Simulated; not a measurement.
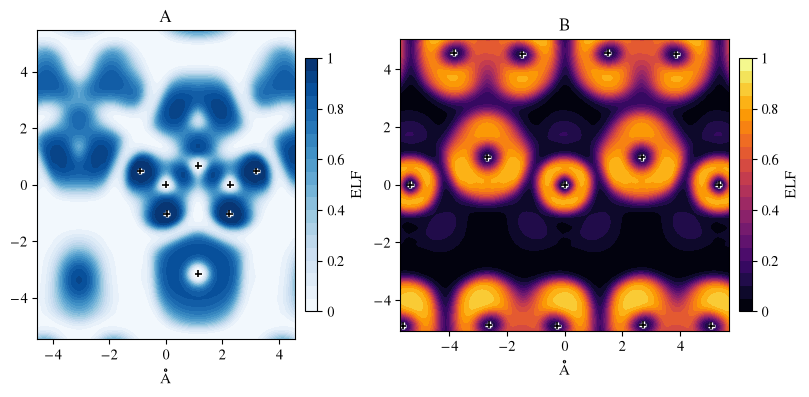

The electron localisation function of 2 systems, each on a plane through atoms (crosses mark nuclei in the plane).

Computed with an electronic-structure code, DFT PBEsol, scalar-relativistic, plane waves, PAW.

System 1: ZrSe3, the (010) plane of the conventional cell. Space group P2₁/m.

```
Zr Se
1.0
     5.34906    0.00000    0.00118
     0.00000    3.72113    0.00000
    -1.21333    0.00000    9.41867
Zr Se
2 6
Cartesian
  0.7300 0.9303 6.1845
  3.4058 2.7908 3.2353
  3.4069 0.9303 5.2282
  0.7289 2.7908 4.1917
  2.2009 0.9303 1.6541
  1.9348 2.7908 7.7658
  4.5767 0.9303 1.6096
  -0.4410 2.7908 7.8103
```

System 2: H4CSN2, the (101̄) plane of the conventional cell. Space group Pnma; changed on purpose from its base cell (volume × 0.97, shape and atoms relaxed).

```
CELL_PARAMETERS angstrom
7.96460 0.00000 0.00000
0.00000 8.42589 0.00000
0.00000 0.00000 6.41809
ATOMIC_POSITIONS crystal
H 0.23935 0.38154 0.66449
H 0.26065 0.61846 0.16449
H 0.73935 0.11846 0.83551
H 0.76065 0.88154 0.33551
H 0.76065 0.61846 0.33551
H 0.73935 0.38154 0.83551
H 0.26065 0.88154 0.16449
H 0.23935 0.11846 0.66449
H 0.10698 0.49332 0.83591
H 0.39302 0.50668 0.33591
H 0.60698 0.00668 0.66409
H 0.89302 0.99332 0.16409
H 0.89302 0.50668 0.16409
H 0.60698 0.49332 0.66409
H 0.39302 0.99332 0.33591
H 0.10698 0.00668 0.83591
C 0.08939 0.25000 0.85560
C 0.41061 0.75000 0.35560
C 0.58939 0.25000 0.64440
C 0.91061 0.75000 0.14440
S 0.94072 0.25000 0.05051
S 0.55928 0.75000 0.55051
S 0.44072 0.25000 0.44949
S 0.05928 0.75000 0.94949
N 0.14795 0.38571 0.77832
N 0.35205 0.61429 0.27832
N 0.64795 0.11429 0.72168
N 0.85205 0.88571 0.22168
N 0.85205 0.61429 0.22168
N 0.64795 0.38571 0.72168
N 0.35205 0.88571 0.27832
N 0.14795 0.11429 0.77832
```

> Match each panel to its system.

Panel A is system 2, H4CSN2: the plane holds H, C, S and N. N–H (1.03 Å): the ELF climbs to about 1 towards the hydrogen, as it does in any bond to H; a covalent bond by its length. Panel B is system 1, ZrSe3: the plane holds Zr and Se. Se–Se (2.38 Å): the ELF peaks at about 0.60 between the atoms.

Wall times: PBEsol fixed-volume relaxation (32 atoms), 60 s on 8 threads of Arm Neoverse V2; PBEsol cell relaxation (8 atoms), 4.2 min on 4 threads of AMD EPYC (Zen 3). Launch command of the longer: `dft run input.yaml --threads 4 --pin off --max-ram 10240MiB --backend cpu --events-out ev --progress --plain --runs-dir out`. The times give a sense of scale, and aren't a controlled comparison. The hosts were shared with other jobs. The program was a development build.
